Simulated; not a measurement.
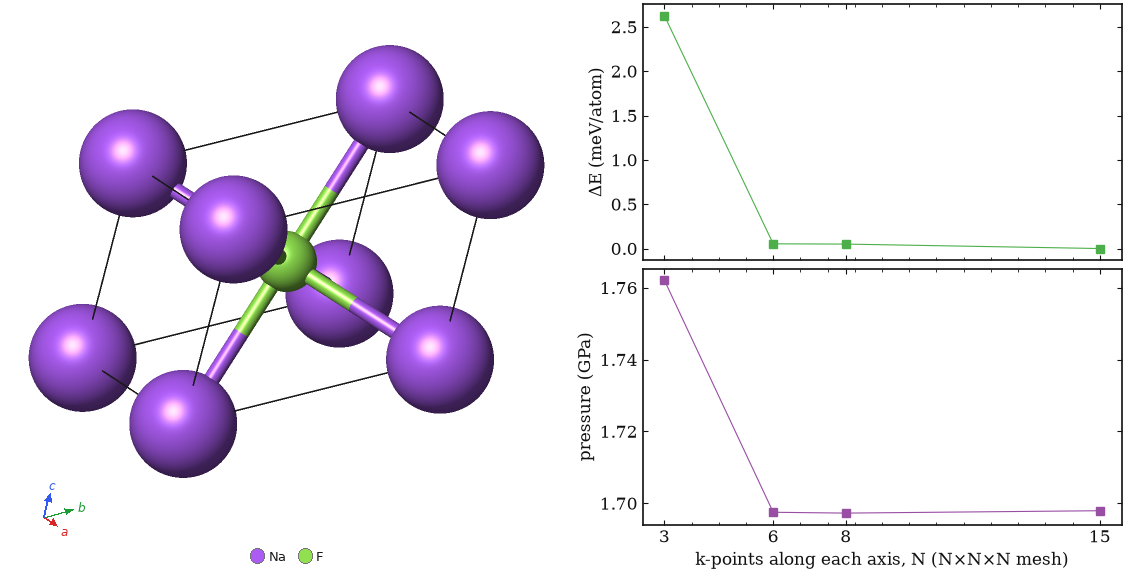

Beside the plot: the structure.

Scan of the k-point mesh.
System: NaF (Fm-3m, 2 atoms in the cell).
Method: DFT, PBE, PAW with the program's default frozen-core files, scalar-relativistic; cutoff 420 eV, Fermi–Dirac smearing of 0.03 eV.
ΔE is the free energy less its value at the densest setting, 15×15×15.

Q: What is enough for the free energy to 1 meV/atom?

A: The free energy is within 1 meV/atom of the densest setting's value from 6×6×6 on. It is off by +2.6 meV/atom at 3×3×3.

Q: How does the pressure behave (tolerance 0.1 GPa)?

A: The pressure is within 0.1 GPa of the densest setting's value at every setting shown, 3×3×3 included. The largest deviation is 0.06 GPa.

Run times: 4 timed runs behind this (inputs of 2 atoms) needed 1.2 to 2.8 s of wall time each, on one thread (processor not recorded). The program was a development build.
